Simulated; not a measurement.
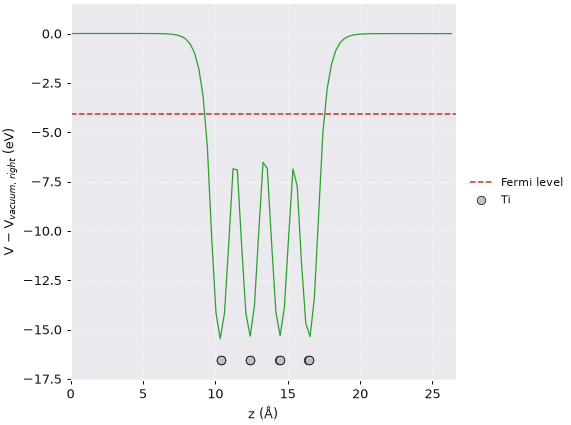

Plane-averaged electrostatic potential energy of an electron across the slab; circles at the bottom mark the heights of the atoms. System: a (100) slab cut from Ti (Fm-3m), 16 atoms in the cell, the slab at its places in the relaxed adsorbed structure. DFT PBE+D3(BJ), scalar-relativistic, plane waves, PAW, no spin polarisation, 4×4×1 k mesh, 420 eV cutoff, Gaussian smearing of 0.1 eV.

The work function is 4.09 eV on the top face and 4.10 eV on the bottom face. The two vacuum levels nearly agree, so the slab has next to no dipole along its normal. The outermost atoms are 6.1 Å apart, which leaves 20.5 Å of vacuum in a cell 26.6 Å high.

The atoms aren't at rest in this cell (largest force 0.6 eV/Å), so the relaxed material can differ.

The PBE+D3(BJ) single point behind this (16 atoms in its input) took 32 s of wall time on 4 threads of Arm Neoverse V1, with a peak memory of 2.2 GiB. The host was shared, so the time is rough. The program was a development build.
